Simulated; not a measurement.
System: TaN.

Input

```
crystal:
  lattice:
    - [-0.9151226559, 1.8302453118, 1.8302453118]
    - [1.8302453118, -0.9151226559, 1.8302453118]
    - [1.8302453118, 1.8302453118, -0.9151226559]
  atoms:
    - { symbol: Ta, position: [0.5, 0.5, 0.5] }
    - { symbol: "N", position: [0.0, 0.0, 0.0] }
basis:
  ecutwfc: 420
kpoints:
  mp_grid: { grid: [20, 20, 20] }
hamiltonian:
  xc: pbesol
scf:
  occupations: { method: gaussian, width: 0.15 }
output:
  forces: true
  stress: true
  eigenvalues: true
  write_density: true
  write_potential: true
  elf: true
  volumetric_format: npy
```

Launched as:

```sh
dft run input.yaml --threads 1 --pin off --max-ram 2560MiB --backend cpu --events-out ev --progress --plain --runs-dir out
```

Below, planes, directions and counts refer to the conventional cell (a = 2.75 Å, b = 2.75 Å, c = 2.75 Å, α = 90.00°, β = 90.00°, γ = 90.00°).

Space group Pm-3m; computed pressure about −8 GPa in this cell.

All numbers below come from DFT PBEsol, scalar-relativistic, plane waves, PAW.

What will maps of the valence pseudo-density and electron localisation function show?

Answer. Ta–N (2.38 Å): the density is about 0.39 e/Å³ at the midpoint; the ELF peaks at about 0.80 in the valence shell of N, 0.7 Å from its nucleus, and is about 0.15 at the midpoint; no localised pair shows between them.
Ta–Ta (2.75 Å): ρ at the midpoint is about 0.42 e/Å³; the ELF is about 0.45 at the midpoint.

Metal or insulator at this level of theory?

Answer. It has no gap at the Fermi level in this calculation; for some compounds with open d or f shells that is a failure of the functional, or of the magnetic order tried, and not a property.

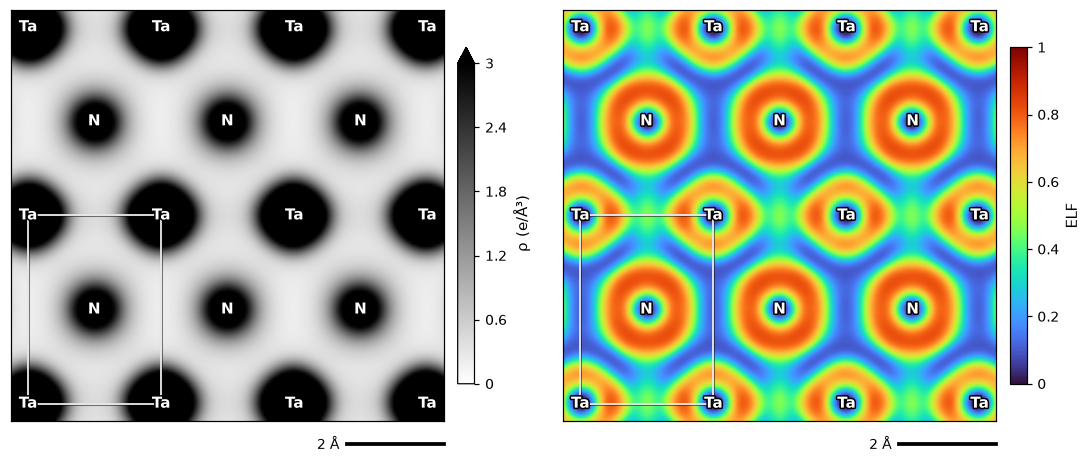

Computed valence pseudo-density and electron localisation function on the (101̄) plane of the conventional cell, in this order. 

Core electrons are frozen (PAW), and the valence fields are smoothed inside the atomic spheres.

Time and hardware: a run of the PBEsol single point behind this (2 atoms in its input) took 5.6 s of wall time on one thread of Intel Xeon at 2.7 GHz, with a peak memory of 0.38 GiB. The host was shared, so the time is rough. The program was a development build.
